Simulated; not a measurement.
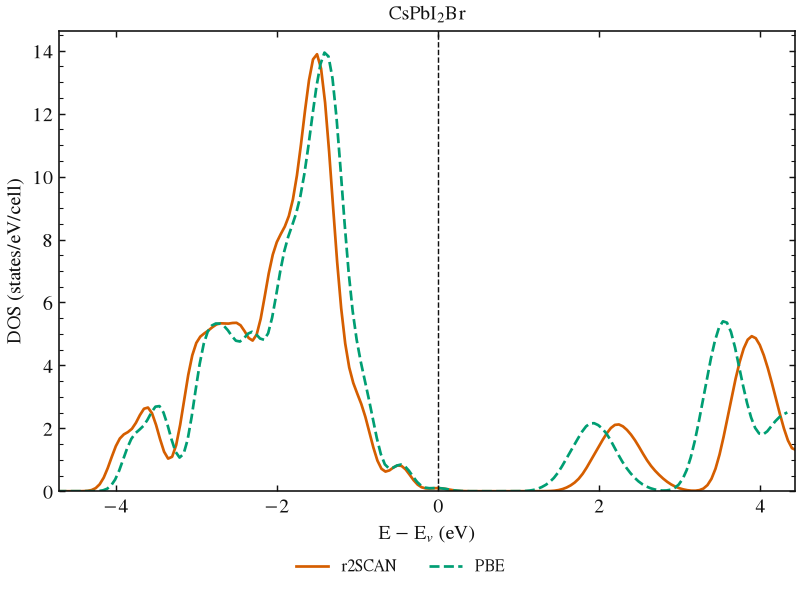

Total densities of states of CsPbI₂Br, space group Cmmm (No. 65), 5 atoms in the cell, shear (xy) strain −3.8%, by two methods on the same cell. The curves are built from the levels of the k mesh with Gaussians 0.3 eV wide, which also blur the band edges. Each is counted from its own valence-band top.

What changes from one method to the other?

Answer. r2SCAN gives a gap of 1.70 eV and PBE gives a gap of 1.38 eV.

Settings. r2SCAN: DFT, r2SCAN, plane waves, PAW, no spin polarisation, 4×4×4 k mesh, 500 eV cutoff. PBE: DFT, PBE, plane waves, PAW, no spin polarisation, 4×4×4 k mesh, 420 eV cutoff.

Spin-orbit coupling is left out, which matters for Pb and I.

Time and hardware: of two timed runs behind this (inputs of 5 atoms), the shorter took 4 s of wall time and the longer 9.9 s, on 4 threads of Arm Neoverse V1. The hosts were shared, and the program was a development build.
